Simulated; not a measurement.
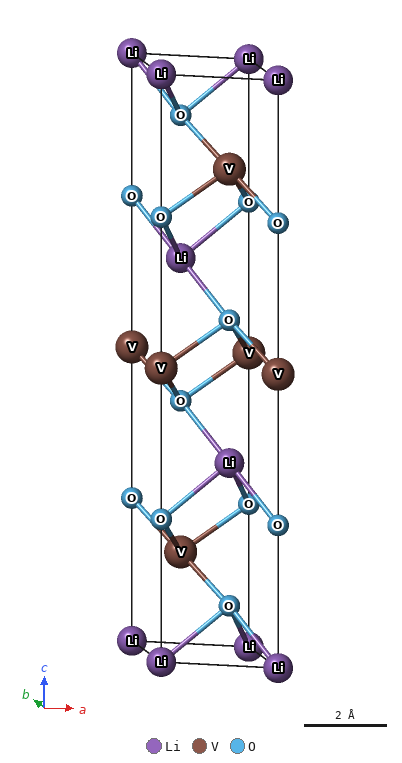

The figure gives a ball-and-stick picture of the atoms, viewed slightly off an axis. The frame is the conventional unit cell; atoms at its boundary are shown with their periodic copies.

Cell parameters: a = 2.98 Å, b = 2.98 Å, c = 14.64 Å, α = 90.00°, β = 90.00°, γ = 120.00°.

Bonding distances used: Li–O up to 2.52 Å, O–V up to 2.58 Å (cut-off distances).

Q: Formula?

A: LiVO$_{2}$. The cell holds 3 Li, 3 V, 6 O, counting shared atoms by their share.

Q: To which lattice type does it belong?

A: Rhombohedral (trigonal R) lattice; the crystal system is trigonal.

Q: What space-group symmetry does the structure have?

A: R-3m (No. 166), with Li on 3a, V on 3b and O on 6c.

Q: Which textbook structure type do you recognise?

A: Α-NaFeO₂ type.

Q: What is the topology of the bonding, in broad terms?

A: With all bonds counted the structure is a three-dimensional framework. Leaving out the bonds to Li, what remains is VO2 layers parallel to (001).

The model was built from a structure as deposited in the Crystallography Open Database. Earlier steps of the study, as a rule a relaxation of our own, may have changed the cell and positions, so they can lie some per cent off the listed ones. A calculation with the program used it as input.

Timing: the PBE+U single point behind this (4 atoms in its input) took 1.2 s of wall time on 4 threads of Arm Neoverse V2, with a peak memory of 0.35 GiB. Command: `dft run input.yaml --threads 4 --pin off --max-ram 7168MiB --backend cpu --events-out ev --progress --plain --runs-dir out`. The host was shared, so the time is rough. The program was a development build.
